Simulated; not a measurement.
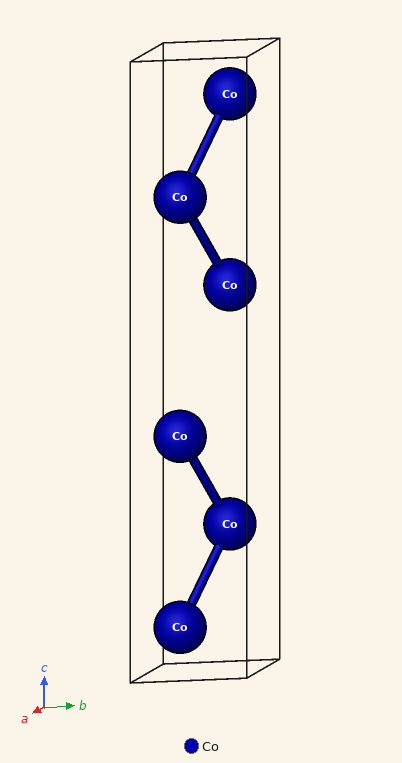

The crystal in a ball-and-stick representation, seen slightly off an axis. One conventional unit cell is framed, with atoms on its boundary repeated. Cell: a = 2.46 Å, b = 2.46 Å, c = 12.91 Å, α = 90.00°, β = 90.00°, γ = 120.00°.

It goes back to a structure as deposited in the Crystallography Open Database. The cell was then strained or its atoms displaced on purpose. It was run through an electronic-structure code as a DFT input.

Q: Notes on the structure:

A: The element is cobalt. Space group: P-3m1 (No. 164). Lattice: primitive hexagonal. The cell holds six atoms. Co takes three kinds of site: 2d with nine Co at about 2.4 Å; 2d with twelve Co in an anticuboctahedral arrangement at about 2.4 Å; 2d with twelve Co in an anticuboctahedral arrangement at about 2.4 Å. The bonds build Co layers parallel to (001).

The calculation used an electronic-structure code, DFT PBEsol, scalar-relativistic, plane waves, PAW, with 420 eV cutoff, k-points about 0.11 Å⁻¹ apart, Gaussian smearing of 0.15 eV, collinear spins.

Q: Which atoms carry magnetic moments in this run, and how do they order?

A: The state reached is ferromagnetic. Sizes: Co 1.6 to 1.8 μB; net moment 9.7 μB in the run's cell of 6 atoms.

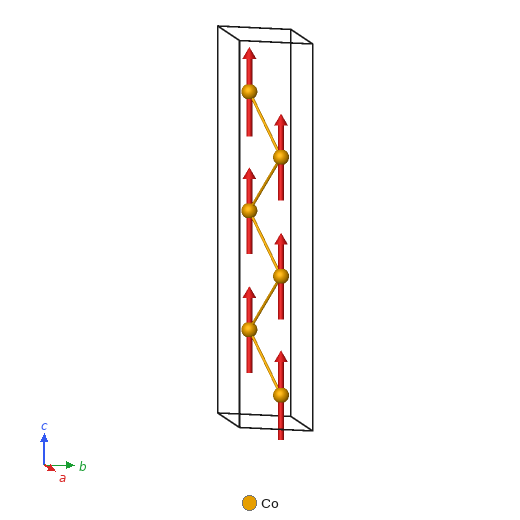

Site moments above 0.25 μB as arrows, small induced ones on non-metal atoms left out (red along the largest or up, blue against, purple across). The run's cell of 6 atoms is drawn, so axes and origin can differ from the first picture.

Q: Is the electronic structure metallic or gapped?

A: A metal: bands cross the Fermi level.

Q: Do the forces and the stress vanish for this geometry?

A: No. The largest force is 0.60 eV/Å, on Co. The pressure is -5.3 GPa, so the cell would contract. The stress isn't hydrostatic: its largest component is 9.1 GPa in size.

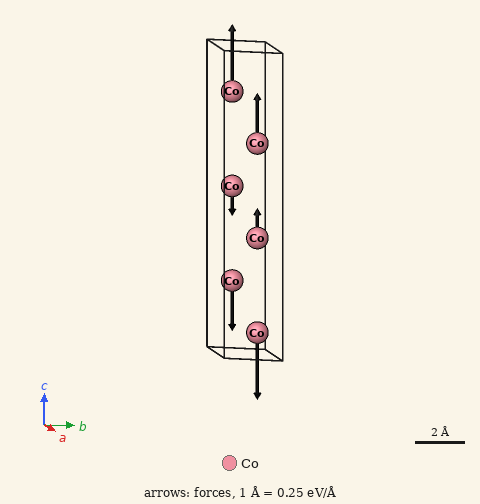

The forces as arrows. The run's cell of 6 atoms is drawn, so axes and origin can differ from the first picture.

Cost: the PBEsol single point behind this (6 atoms in its input) took 3.2 min of wall time on 2 threads of Arm Neoverse V2, with a peak memory of 2.1 GiB. The command was `dft run input.yaml --threads 2 --pin off --max-ram 5120MiB --backend cpu --events-out ev --progress --plain --runs-dir out`. The host was shared, so the time is rough. The program was a development build.
